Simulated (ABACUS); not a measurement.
**CaGe2: 7 runs along one coordinate**

System: CaGe2 (R-3m, 3 atoms in the cell).
Method: Kohn-Sham DFT of a periodic cell, PBE, PseudoDojo NC SR 0.4.1 PBE standard, no spin polarisation (ABACUS 3.10.1).

The 7 runs differ only in the geometry, by an even scaling of the cell at fixed fractional positions. The structure derives from a Materials Project entry.

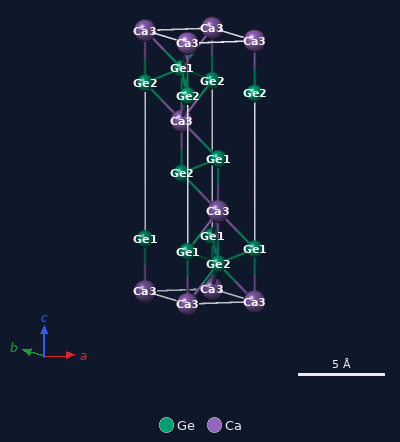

Figure 1. The structure of run 4 (ball-and-stick view of the cell 3 times as large as that of the calculation, set on its symmetry axes, seen at an oblique angle; atoms are numbered from 1 in the order of the input).

**Input file of run 4**
```
INPUT_PARAMETERS
suffix              CaGe2
calculation         scf
basis_type          pw
pseudo_dir          ./
symmetry            1
dft_functional      pbe
ecutwfc             79
pseudo_rcut         10
nspin               1
nbands              23
ks_solver           dav
smearing_method     fd
smearing_sigma      0.00367493
scf_thr             1e-08
scf_nmax            100
mixing_type         broyden
mixing_beta         0.7
cal_force           1
cal_stress          1
kpar                4
```

**File STRU of run 4**
```
ATOMIC_SPECIES
Ge 72.6300 Ge.upf
Ca 40.0780 Ca.upf

LATTICE_CONSTANT
1.8897261246

LATTICE_VECTORS
1.9876862757 1.1475912063 5.2476105900
-1.9876862757 1.1475912063 5.2476105900
0.0000000000 -2.2951824126 5.2476105900

ATOMIC_POSITIONS
Direct

Ge
0.0
2
0.2014760000 0.2014760000 0.2014760000 1 1 1
0.7985240000 0.7985240000 0.7985240000 1 1 1

Ca
0.0
1
0.0000000000 0.0000000000 0.0000000000 1 1 1
```

**File KPT of run 4**
```
K_POINTS
0
Gamma
8 8 8 0 0 0
```

Command:
```bash
OMP_NUM_THREADS=1 mpirun -np 4 abacus > log
```

Lattice vectors (Å) and fractional positions of run 4:
```
   1.987686    1.147591    5.247611
  -1.987686    1.147591    5.247611
   0.000000   -2.295182    5.247611
Ge  0.201476  0.201476  0.201476
Ge  0.798524  0.798524  0.798524
Ca  0.000000  0.000000  0.000000
```

Run 2 differs from it as follows:
```diff
-1.9876862757 1.1475912063 5.2476105900
--1.9876862757 1.1475912063 5.2476105900
-0.0000000000 -2.2951824126 5.2476105900
+1.9608223572 1.1320813157 5.1766882394
+-1.9608223572 1.1320813157 5.1766882394
+0.0000000000 -2.2641626315 5.1766882394
```

**Results, with one run withheld**

```tsv
run	volume per atom (Å³)	free energy per atom, from the lowest run given (meV)	pressure (GPa)
1	22.504	31.85	5.46
2	22.983	?	?
3	23.461	8.16	2.57
4	23.940	2.35	1.34
5	24.419	0.00	0.25
6	24.898	0.70	−0.71
7	25.377	4.11	−1.58
```

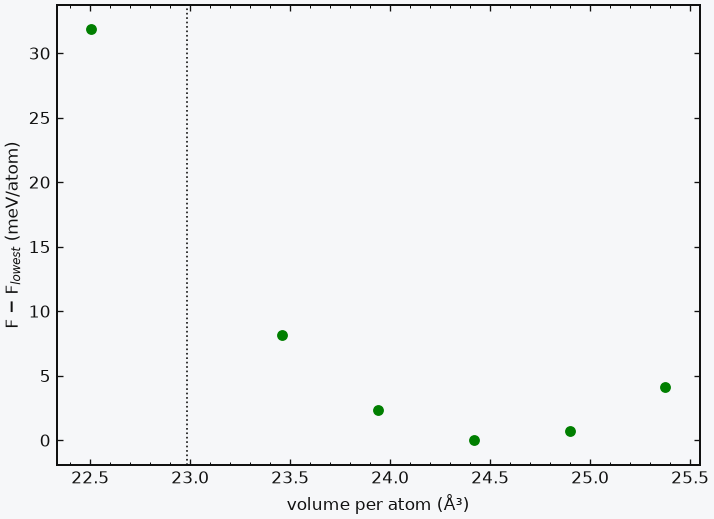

Figure 2. Free energy per atom of the runs given; the dotted line marks run 2.

Estimate the energy of run 2 from the others.

A cubic polynomial in V^(−2/3) (the Birch–Murnaghan form), fitted to the 6 runs given, misses them by at most 0.01 meV per atom. With x = V^(−2/3) − 0.11996 Å⁻², it reads F = 1.4038 + 1950.3 x + 6.3713e+05 x² + 2.8745e+06 x³ (meV per atom). At run 2 it gives 17.81 meV per atom, and the run itself gives 17.85. The slope of the fit gives a pressure −dF/dV of 3.94 GPa there, and the run prints 3.93 GPa. The fit has its minimum at 24.541 Å³ per atom, where V d²F/dV² gives 50.8 GPa. Cell shape and fractional positions are held, so this is the stiffness under even scaling; the relaxed bulk modulus wasn't computed.

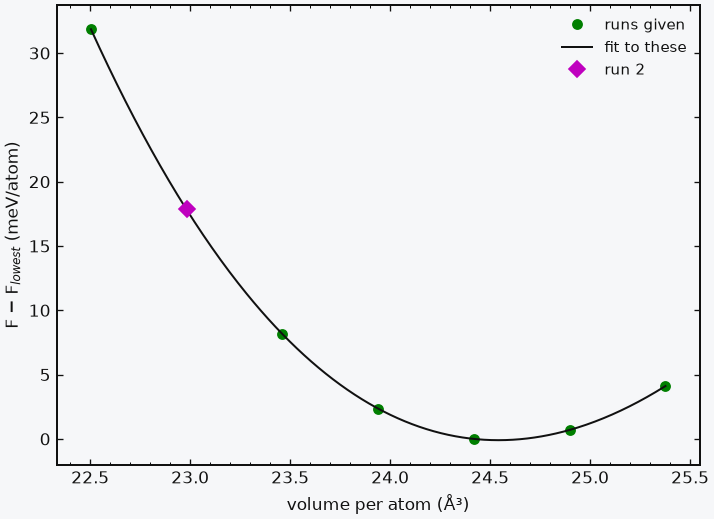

Figure 3. The fit and the withheld run.

**Some lines of the output (run 2)**
```
[...]
                          Volume (Bohr^3) = 465.281
                             Volume (A^3) = 68.9475
 E_Fermi        0.7201204327         9.7977411310
 E_Fermi        0.7234522040         9.8430722048
 E_Fermi        0.7261939188         9.8803751480
 E_Fermi        0.7273645015         9.8963017427
 E_Fermi        0.7278703244         9.9031838174
 E_Fermi        0.7278195252         9.9024926589
 E_KS(sigma->0) -434.8138051681      -5915.9453193480
 E_Fermi        0.7278568839         9.9030009498
 final etot is -5915.9474991 eV
 EFERMI = 9.9030009498 eV
 TOTAL-PRESSURE: 39.349778 KBAR
 !FINAL_ETOT_IS -5915.9474991139541089 eV
```

Cost: 7 timed runs behind this (PBE equation of state; inputs of 3 atoms) took 33 to 57 s of wall time each (median 54 s), on 4 MPI ranks of AMD EPYC 9R45 (Zen 5). The hosts were shared with other jobs, which can slow a run.
